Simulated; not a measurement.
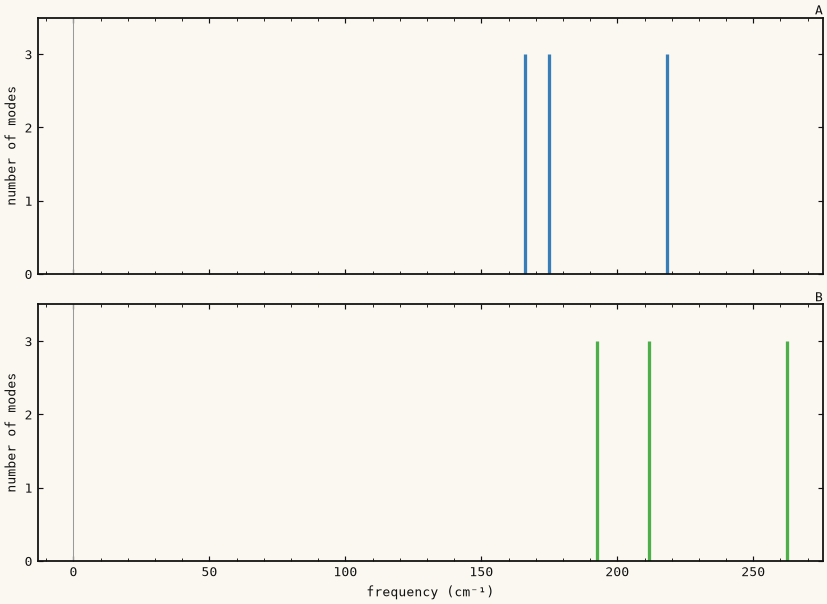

The figure compares two calculations of the zone-centre optical phonon frequencies (the three acoustic modes are left out). The first is for TiRh₃, space group Pm-3m (No. 221).

Starting cell:
```
Ti Rh
1.0
     3.79788    0.00000    0.00000
     0.00000    3.79788    0.00000
     0.00000    0.00000    3.79788
Ti Rh
1 3
Direct
  0.00000 0.00000 0.00000
  0.00000 0.50000 0.50000
  0.50000 0.00000 0.50000
  0.50000 0.50000 0.00000
```

Computed with an electronic-structure code: harmonic phonon frequencies at the zone centre with atoms at rest in the given cell, without the long-range term of polar modes, the three translations left out, imaginary frequencies are negative; plane waves with PAW datasets, Γ-centred k mesh. Level: LDA, no spin polarisation.

wave cutoff 420 eV; k mesh 12×12×12; occupations Fermi–Dirac; smearing width 0.15 eV; volume relative to the relaxed cell 1.02; phonon method linear response.

In the second, the cell is compressed by 6.6 % in volume, to 12.79 Å³/atom.

Q: Which of A and B is the second calculation, and what did the change do?

A: B. The highest mode rises from 218.3 to 262.5 cm⁻¹ (+20 %) and the lowest optical mode rises from 166.2 to 192.6 cm⁻¹ (+16 %). The shift of the highest mode amounts to a Grüneisen parameter of 2.70.

For both, limits of the calculation: metal sensitive to the k mesh.

Of two timed runs behind this (LDA phonon), the shorter needed 4.5 min of wall time and the longer 4.8 min, on one thread of Arm Neoverse V2. Launch command: `dft run input.yaml --threads 1 --pin off --max-ram 3072MiB --backend cpu --events-out ev --progress --plain --runs-dir out`. The hosts were shared with other jobs. The program was a development build.
